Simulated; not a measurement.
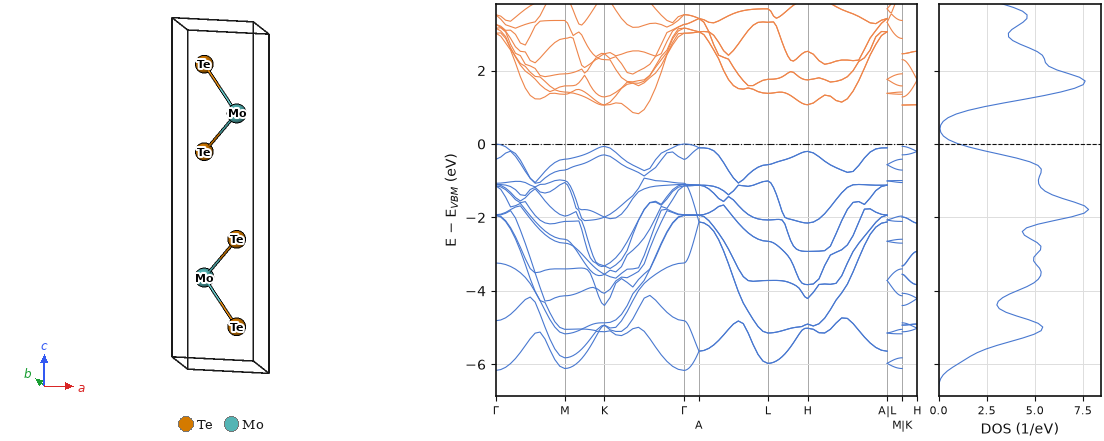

Band structure and density of states, beside the structure. Energies are counted from the top of the valence band. The DOS curve is built from the levels of the k mesh with Gaussians 0.55 eV wide, which also blur the band edges; ripples of that width can come from the mesh.

The input:

```yaml
crystal:
  lattice:
    - [3.5182, 0.0, 0.0]
    - [-1.7591, 3.0468505756, 0.0]
    - [0.0, 0.0, 13.9736]
  atoms:
    - { symbol: Te, position: [0.6666666667, 0.3333333333, 0.379] }
    - { symbol: Te, position: [0.3333333333, 0.6666666667, 0.879] }
    - { symbol: Te, position: [0.6666666667, 0.3333333333, 0.121] }
    - { symbol: Te, position: [0.3333333333, 0.6666666667, 0.621] }
    - { symbol: Mo, position: [0.6666666667, 0.3333333333, 0.75] }
    - { symbol: Mo, position: [0.3333333333, 0.6666666667, 0.25] }
hamiltonian:
  xc: r2scan
  pseudopotentials: { kind: paw }
kpoints:
  mp_grid: { grid: [9, 9, 2] }
  band_path:
    path:
      - [[0.0, 0.0, 0.0], [0.5, 0.0, 0.0], [0.3333333333, 0.3333333333, 0.0], [0.0, 0.0, 0.0], [0.0, 0.0, 0.5], [0.5, 0.0, 0.5], [0.3333333333, 0.3333333333, 0.5], [0.0, 0.0, 0.5]]
      - [[0.5, 0.0, 0.5], [0.5, 0.0, 0.0]]
      - [[0.3333333333, 0.3333333333, 0.0], [0.3333333333, 0.3333333333, 0.5]]
    npoints: 14
scf:
  occupations: { method: fermi_dirac, width: 0.05 }
  n_extra_bands: 15
output:
  forces: true
  stress: true
  eigenvalues: true
  fatbands: false
```

System: MoTe2, space group P6_3/mmc (No. 194), 6 atoms in the cell.

r2SCAN, built-in PAW, no spin polarisation, no spin-orbit coupling, 9×9×2 k mesh, 500 eV cutoff.

Q: Read off the fundamental gap and say whether it is direct.

A: The material is gapped. The gap along this path is 0.82 eV and indirect, from the valence-band top at Γ to the conduction-band bottom between K and Γ; the smallest direct gap is 1.13 eV, at K. At K the top valence band lies only 0.07 eV lower.

Q: How much do the top valence band and the lowest conduction band disperse along the path?

A: The top valence band spans 1.1 eV and the lowest conduction band 2.2 eV.

Q: Where is the tallest peak of the filled states in the window?

A: Within the window shown, the tallest peak of the filled states lies 1.8 eV under the valence-band top, at about 7.8 states per eV and cell.

Spin-orbit coupling is left out, which matters for Te and Mo. The PAW data sets were made with another functional. LDA, GGA and most meta-GGA functionals understate gaps.

Timing: the r2SCAN band structure behind this (6 atoms in its input) took 33 s of wall time on 2 threads of Arm Neoverse V1. Command: `dft run input.yaml --threads 2 --pin off --max-ram 5120MiB --backend cpu --events-out ev --progress --plain --runs-dir out`. The host was shared with other jobs. The program was a development build.
